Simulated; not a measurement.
# Mending a geometry relaxation on Al₃Cu₂

System: Al₃Cu₂ (P-3m1, 5 atoms in the cell).
Method of run 1: DFT, PBEsol, plane waves, PAW.

The structure derives from a Materials Project entry. Text and figures count atoms from 1; the logs count them from 0 in places.

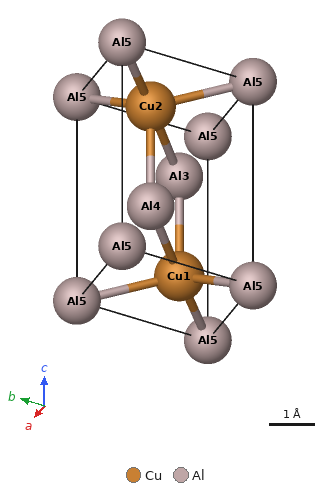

Figure 1. The input geometry (ball-and-stick view of the cell of the calculation, seen at an oblique angle; atoms are numbered from 1 in the order of the input). An atom can appear more than once, as a periodic image. Near neighbours in the periodic cell (some may lie outside the picture): Cu has 8 Al at 2.35 to 2.53 Å; Al has 5 Cu at 2.35 to 2.53 Å; Al has 6 Cu at 2.48 Å.

## The input, run 1
```yaml
crystal:
  lattice:
    - [4.0919516368, 0.0, 0.0]
    - [-2.0459758184, 3.5437340685, 0.0]
    - [0.0, 0.0, 4.793067552]
  atoms:
    - { symbol: Cu, position: [0.6666666667, 0.3333333333, 0.16048787] }
    - { symbol: Cu, position: [0.3333333333, 0.6666666667, 0.83951213] }
    - { symbol: Al, position: [0.6666666667, 0.3333333333, 0.65007465] }
    - { symbol: Al, position: [0.3333333333, 0.6666666667, 0.34992535] }
    - { symbol: Al, position: [0.0, 0.0, 0.0] }
hamiltonian:
  xc: pbesol
  pseudopotentials: { kind: paw }
kpoints:
  mp_grid: { grid: [6, 6, 5] }
scf:
  occupations: { method: fermi_dirac, width: 0.05 }
  max_iter: 80
output:
  forces: true
  stress: true
  eigenvalues: true
relax:
  f_tol: 0.01
  max_steps: 40
magnetization:
  spin_polarized: 2.5
```

Command:
```bash
dft run input.yaml --threads 2 --pin off --max-ram 5632MiB --backend cpu --events-out ev --progress --plain --runs-dir out
```

Hardware: 2 threads of Intel Xeon (Granite Rapids), 16 GiB of memory available, shared host.

## Output (run 1)
```
Error: YAML parse error: error: line 28 column 19: invalid boolean (strict mode expects true/false)
  --> <input>:28:19
   |
26 |   max_steps: 40
27 | magnetization:
28 |   spin_polarized: 2.5
   |                   ^ invalid boolean (strict mode expects true/false)
```

**What should be changed in this input?**

The input was spoiled on purpose: a value of the wrong type (`magnetization.spin_polarized`). The program refused the input: “YAML parse error: error: line 28 column 19: invalid boolean (strict mode expects true/false) --> <input>:28:19 | 26 | max_steps: 40 27 | magnetization: 28 | spin_polarized: 2.5 | ^ invalid boolean (strict mode expects true/false)”

A run of the same system that converges differs from this input as follows (lines with − go, lines with + come):
```diff
-  max_iter: 80
-magnetization:
-  spin_polarized: 2.5
```

## Output, shortened to warnings, some set-up lines, iterations and results (run 2)
```
Warning: output.stress: scf.convergence.dr2_threshold = 1e-7 eV (the SCF's general default) is looser than the 5e-10 eV advised for a printed stress (1e-10 eV for each atom of the cell: 5). What an SCF threshold leaves in a stress goes as its square root, and in the free energy as the threshold itself, and one threshold admits the most on a small cell: of the crystals measured, under no hybrid …
Basis set: ecut = 420 eV, 1349 PW (Γ), exchange–correlation on 60×60×72 points (8 copies of the dense FFT grid, shifted against one another)
Symmetry: 12 space group operations
k-points: 27 of 180
Initial density: superposition of atomic densities (neutral atoms: chi_scale 0, normalization atom), corrected by the library's trained network
[...]
SCF iter   1: F=—  HF=-14751.945126 eV  |F-HF|=—  |Δ(HF+E_count)|=         —  Δρ=1.28e-2  dr2=6.65e-2  ethr=1.77e-3  ⟨swp⟩=6.3  Hψ=3516  notcnv=0
SCF iter   2: F=—  HF=-14751.933002 eV  |F-HF|=—  |Δ(HF+E_count)|=   1.21e-2  Δρ=1.39e-3  dr2=1.59e-3  ethr=1.42e-4  ⟨swp⟩=2.1  Hψ=1493  notcnv=0  defer=10
SCF iter   3: F=—  HF=-14751.932134 eV  |F-HF|=—  |Δ(HF+E_count)|=   8.68e-4  Δρ=1.54e-3  dr2=1.71e-3  ethr=3.39e-6  ⟨swp⟩=2.1  Hψ=1177  notcnv=0  defer=10
SCF iter   4: F=—  HF=-14751.931776 eV  |F-HF|=—  |Δ(HF+E_count)|=   3.57e-4  Δρ=6.33e-4  dr2=3.73e-4  ethr=3.39e-6  ⟨swp⟩=1.0  Hψ=773  notcnv=0  defer=10
SCF iter   5: F=—  HF=-14751.931705 eV  |F-HF|=—  |Δ(HF+E_count)|=   7.17e-5  Δρ=1.89e-4  dr2=3.90e-5  ethr=7.95e-7  ⟨swp⟩=1.4  Hψ=811  notcnv=0  defer=10
[... 31 lines ...]
SCF iter   4: F=-14751.941179 eV  HF=-14751.941179 eV  |F-HF|=1.82e-8  |Δ(HF+E_count)|=   1.51e-8  Δρ=5.07e-6  dr2=1.82e-8  ethr=1.29e-10  ⟨swp⟩=2.5  Hψ=1317  notcnv=0
SCF iter   5: F=-14751.941179 eV  HF=-14751.941179 eV  |F-HF|=3.75e-9  |Δ(HF+E_count)|=   3.46e-9  Δρ=1.89e-6  dr2=3.89e-9  ethr=3.87e-11  ⟨swp⟩=1.1  Hψ=792  notcnv=0
SCF iter   6: F=-14751.941179 eV  HF=-14751.941179 eV  |F-HF|=2.07e-10  |Δ(HF+E_count)|=  9.13e-10  Δρ=3.87e-7  dr2=2.28e-10  ethr=8.27e-12  ⟨swp⟩=2.5  Hψ=2169  notcnv=0
SCF 5 converged in 6 iterations: F = -14751.941179 eV  dr2 = 2.28e-10
relax step   5: F+E_penalty+E_count = -14751.94117877 eV  Δ(F+E_penalty+E_count) = -9.770e-6 eV  max|allowed force component| = 9.523e-6 eV/Å  Δτ_max = 0.0009 Å  (6 SCF …
SCF converged after 6 iterations
Free energy (F): -14751.941179 eV
Harris-Foulkes:  -14751.941179 eV  (|F-HF|=2.07e-10)
Internal energy: -14751.928001 eV  (E = F + TS)
E sigma→0 (E₀):  -14751.934590 eV
Entropy (-TS):   -0.013178 eV (-2.636 meV/atom)
Fermi energy:    11.884030 eV
--- Per-component energies (eV) ---
  E_band       = -911.258890
  E_kinetic    = 675.333017
  E_local      = -11528.830970  (includes V_loc(G=0)·N_el)
  E_nonlocal   = 802.475280
  E_hartree    = 5178.209907
  E_xc         = -301.151357
  E_vxc        = -324.747085  (∫ρ·V_xc dr)
  E_paw        = -4607.280095  (= ΣΔE_a)
  E_vpaw       = -891.908230  (= ΣTr[D̂ρ^β])
  E_aug_tail   = 0.000498  (compensation charges beyond the density's cutoff)
  E_ewald      = -4971.154102
  E_core_change = 0.469821  (= ΣΔE_core)
  E_smearing   = -0.013178  (= −TS)
  E_closure    = -0.000000  (closes the sum)
  Σ components = -14751.941179   (vs F -14751.941179, Δ=0.00e0)
--- Forces (eV/Å), atoms counted from 1 ---
  atom   1  Cu    -0.00000000    -0.00000000    -0.00000269
  atom   2  Cu     0.00000000     0.00000000     0.00000269
  atom   3  Al     0.00000000     0.00000000    -0.00000952
  atom   4  Al     0.00000000    -0.00000000     0.00000952
  atom   5  Al     0.00000000    -0.00000000     0.00000000
  max |Σ_I F_I| component: 2.31e-18 eV/Å
--- Stress (GPa, compression-positive) ---
        2.765721       0.000000       0.000000
        0.000000       2.765721      -0.000000
        0.000000      -0.000000      11.484048
  P = ⅓ Tr σ = 5.6718 GPa (56.718 kbar)
--- Relaxed structure (5 steps of the walk, 5 accepted, 0 SCFs on fresh bases) ---
  F+E_penalty+E_count = -14751.94117877 eV   max|allowed force component| = 9.523e-6 eV/Å
  atoms:
    - { symbol: Cu, position: [0.6666666666666666, 0.3333333333333333, 0.15308352779446704] }
    - { symbol: Cu, position: [0.3333333333333333, 0.6666666666666666, 0.846916472205533] }
    - { symbol: Al, position: [0.6666666666666666, 0.3333333333333333, 0.6470278515675328] }
    - { symbol: Al, position: [0.3333333333333333, 0.6666666666666666, 0.352972148432467] }
    - { symbol: Al, position: [-8.329794214059768e-36, -7.246329839851112e-36, 2.533464049921583e-19] }
```

## The two runs side by side

```tsv
quantity	run 1	run 2
outcome	refused	converged
free energy per atom (eV)	–	−2950.3882
gap on the mesh (eV)	–	0.00
pressure (GPa)	–	5.67
volume per atom (Å³)	–	13.90
largest force (eV/Å)	–	0.000
SCF iterations	–	31
irreducible k-points	–	27
```

Notes on run 2: Warnings of the run: the SCF threshold is looser than advised for the printed stress.
